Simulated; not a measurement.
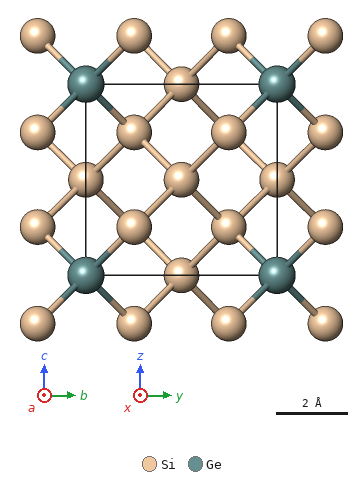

Solid Si7Ge (P-43m): the cell is strained along y alone, with the atoms kept at their fractional coordinates. x, y and z are the Cartesian axes of the input. The picture shows the reference cell. The picture is a ball-and-stick view of the cell of the calculation, seen along the a axis.

Theory: DFT PBEsol, scalar-relativistic, plane waves, PAW. Set-up: plane-wave cutoff 420 eV; k-point mesh 6 × 6 × 6; occupations gaussian; smearing width 0.03 eV; no spin polarisation. Energies (free energies at the smearing named) are counted from the relaxed crystal.

Input file:
```yaml
crystal:
  lattice:
    - [5.4591768144, 0.0, 0.0]
    - [0.0, 5.4591768144, 0.0]
    - [0.0, 0.0, 5.4591768144]
  atoms:
    - { symbol: Si, position: [0.2525976817, 0.2525976817, 0.2525976817] }
    - { symbol: Si, position: [0.0, 0.5, 0.5] }
    - { symbol: Si, position: [0.5, 0.5, 0.0] }
    - { symbol: Si, position: [0.5, 0.0, 0.5] }
    - { symbol: Si, position: [0.7474023183, 0.2525976817, 0.7474023183] }
    - { symbol: Si, position: [0.7474023183, 0.7474023183, 0.2525976817] }
    - { symbol: Si, position: [0.2525976817, 0.7474023183, 0.7474023183] }
    - { symbol: Ge, position: [0.0, 0.0, 0.0] }
basis:
  ecutwfc: 420
kpoints:
  mp_grid: { grid: [6, 6, 6] }
hamiltonian:
  xc: pbesol
scf:
  occupations: { method: gaussian, width: 0.03 }
output:
  forces: true
  stress: true
  eigenvalues: true
  write_density: true
  write_potential: true
  elf: true
  volumetric_format: npy
```

Run as
```bash
dft run input.yaml --threads 2 --pin off --max-ram 5120MiB --backend cpu --events-out ev --progress --plain --runs-dir out
```

Q: Predict the energy profile (the strain: −0.1000, −0.0750, −0.0500, −0.0250, 0.0000, 0.0250, 0.0500, 0.0750, 0.0875, 0.1000).

A:
```tsv
strain	energy change (meV/atom)
−0.1000	98.6
−0.0750	55.5
−0.0500	24.6
−0.0250	6.1
0.0000	0.0
0.0250	5.9
0.0500	23.3
0.0750	51.5
0.0875	69.4
0.1000	89.7
```

Of the computed points the lowest is at the strain 0.00, 0.0 meV/atom. At the ends of the scan the energy is 98.6 meV/atom (−0.10) and 89.7 meV/atom (0.10). The distortion takes the space group from P-43m to P-42m. At the strain −0.10 the cell of the drawing goes b 5.459 → 4.913 Å. The band gap on the mesh, 0.28 eV in the reference, closes at −0.10, −0.075, −0.05.

Time and hardware: 10 of the runs behind this (PBEsol single point; inputs of 8 atoms) needed 3.5 to 6.9 s of wall time each (median 4.7 s), on 2 threads of Intel Xeon 6975P-C (Granite Rapids) or Intel Xeon Platinum 8259CL (Skylake/Cascade Lake). The hosts were shared, and the program was a development build.
